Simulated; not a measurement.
This input was run:

```
crystal:
  lattice:
    - [2.82219797, 0.0, 0.0]
    - [0.0, 9.262059337, 0.0]
    - [0.0, 0.0, 24.776380546]
  atoms:
    - { symbol: Al, position: [0.5, 0.0, 0.3027076528] }
    - { symbol: Al, position: [0.5, 0.5, 0.3027076528] }
    - { symbol: Al, position: [0.0, 0.75, 0.3355897107] }
    - { symbol: Al, position: [0.5, 0.25, 0.3684717685] }
    - { symbol: Al, position: [0.0, 0.0, 0.4013538264] }
    - { symbol: Al, position: [0.0, 0.5, 0.4013538264] }
    - { symbol: Al, position: [0.5, 0.75, 0.4342358843] }
    - { symbol: Al, position: [0.0, 0.25, 0.4671179421] }
    - { symbol: Al, position: [0.5, 0.0, 0.5] }
    - { symbol: Al, position: [0.5, 0.5, 0.5] }
    - { symbol: Al, position: [0.0, 0.75, 0.5328820579] }
    - { symbol: Al, position: [0.5, 0.25, 0.5657641157] }
    - { symbol: Al, position: [0.0, 0.0, 0.5986461736] }
    - { symbol: Al, position: [0.0, 0.5, 0.5986461736] }
    - { symbol: Al, position: [0.5, 0.75, 0.6315282315] }
    - { symbol: Al, position: [0.0, 0.25, 0.6644102893] }
    - { symbol: Al, position: [0.5, 0.0, 0.6972923472] }
    - { symbol: Al, position: [0.5, 0.5, 0.6972923472] }
basis:
  ecutwfc: 500
kpoints:
  mp_grid: { grid: [12, 4, 1] }
hamiltonian:
  xc: r2scan
scf:
  occupations: { method: gaussian, width: 0.1 }
output:
  forces: true
  eigenvalues: true
  write_density: true
  write_potential: true
  elf: true
  volumetric_format: npy
relax:
  adjacent_minimum: "off"
  f_tol: 0.02
  max_steps: 60
efield:
  axis: 3
  dipole_correction: true
  ramp_width: 0.04
```

Launched with:
```bash
dft run input.yaml --threads 2 --pin off --max-ram 5120MiB --backend cpu --events-out ev --progress --plain --runs-dir out
```

What does the potential across the slab give for the work function?

The work function is 4.30 eV, the same on both faces. The two vacuum levels agree, so the slab has no net dipole along its normal. The outermost atoms are 9.8 Å apart, which leaves 15.0 Å of vacuum in a cell 24.8 Å high.

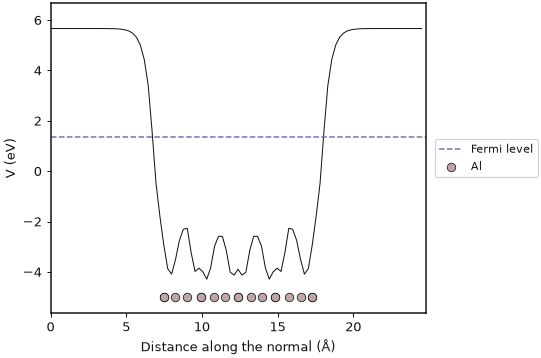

Plane-averaged electrostatic potential energy of an electron across the slab; circles at the bottom mark the heights of the atoms (positions after relaxation).

The r2SCAN relaxation behind this (18 atoms in its input) took 11 min of wall time on 2 threads of AMD EPYC (Zen 3), with a peak memory of 2.4 GiB. The host was shared with other jobs. The program was a development build.
